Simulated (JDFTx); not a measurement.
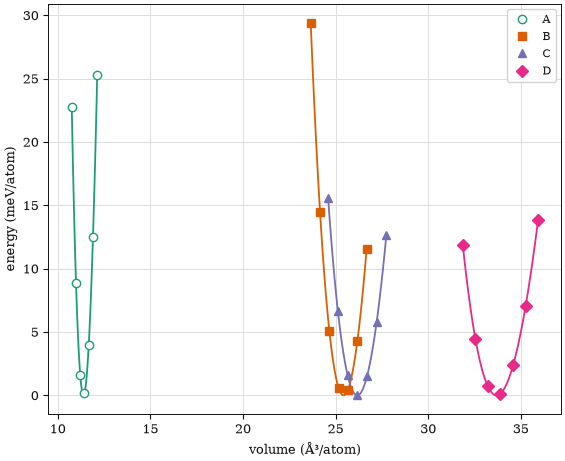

The figure shows the energy against volume, with one curve for each compound, for AgI, GaN, InP and MgSe (all in space group F-43m (No. 216)). The labels are replaced by letters.

How it was computed, with JDFTx 1.7.0 (patched build): plane-wave DFT, no spin polarisation; energies at scaled volumes of the given cell, shape and fractions fixed, counted from the fit's minimum, third-order Birch-Murnaghan fit. Level: PBEsol.

- occupations: Fermi–Dirac
- smearing width: 0.05 eV
- potentials: PseudoDojo SR PBEsol 0.4.1 standard

Which letter stands for which compound?

Answer. A: GaN; B: InP; C: MgSe; D: AgI.
